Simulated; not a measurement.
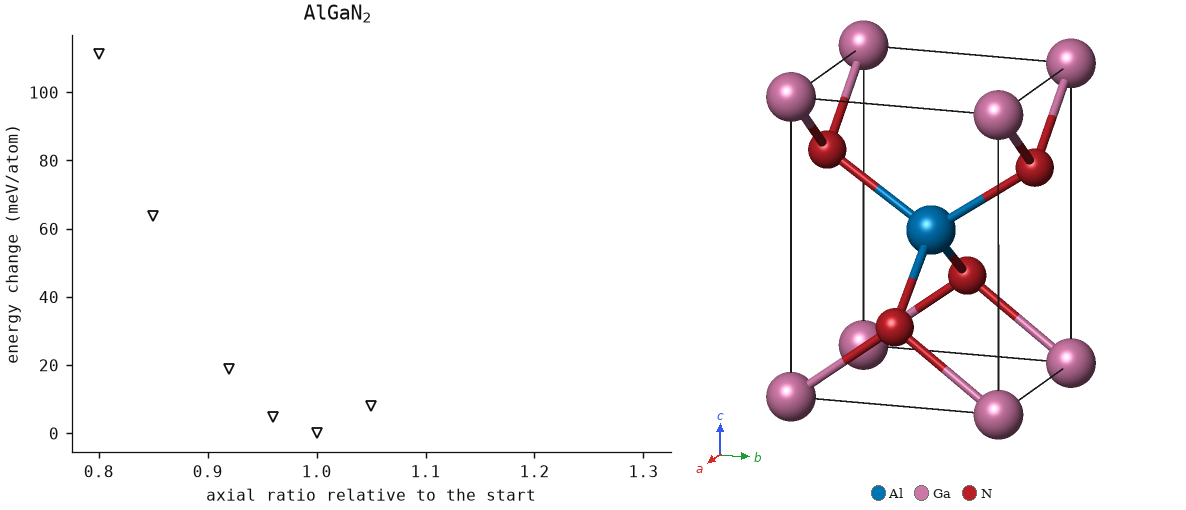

The picture above shows the energy change against relative axial ratio for AlGaN₂, space group P-4m2 (No. 115). The cell is drawn beside the plot.

Starting cell:
```yaml
crystal:
  lattice:
    - [3.14088, 0.00000, 0.00000]
    - [0.00000, 3.14088, 0.00000]
    - [0.00000, 0.00000, 4.42384]
  atoms:
    - { symbol: Al, position: [0.50000, 0.50000, 0.50000] }
    - { symbol: Ga, position: [0.00000, 0.00000, 0.00000] }
    - { symbol: N, position: [0.50000, 0.00000, 0.73826] }
    - { symbol: N, position: [0.00000, 0.50000, 0.26174] }
```

Computed with an electronic-structure code: deformation of a crystal at fixed volume, lengths along the axis scaled against those across it, fractional coordinates fixed, by plane-wave density functional theory with PAW datasets, free energies less that of the undisturbed cell; scalar-relativistic. Level: r2SCAN, no spin polarisation.

| setting | value |
| --- | --- |
| wave cutoff | 500 eV |
| k mesh | 8×8×6 |
| occupations | Gaussian |
| smearing width | 0.05 eV |
| k shift | (0, 0, 0) (mesh steps) |
| start | as given |
| path | tetragonal |
| axis direction | (0, 0, 1) (Cartesian unit vector) |

The points at relative axial ratio 1.10, 1.20 and 1.30 are left out of the plot. What values does the calculation give there?

| axial ratio relative to the start | energy change (meV/atom) |
| --- | --- |
| 1.10 | 34 |
| 1.20 | 141 |
| 1.30 | 329 |

Limits of the calculation: reference crystal is not relaxed; the atomic fractions, and in a volume scan the shape, are frozen while scaling, which makes layered, chain and framework solids too stiff.

Time and hardware: 9 of the runs behind this (r2SCAN single point; inputs of 4 atoms) took 4.5 to 6.1 s of wall time each (median 4.9 s), on one thread of Intel Xeon 6975P-C (Granite Rapids). Launch command: `dft run input.yaml --threads 1 --pin off --max-ram 2560MiB --backend cpu --events-out ev --progress --plain --runs-dir out`. The hosts were shared, and the program was a development build.
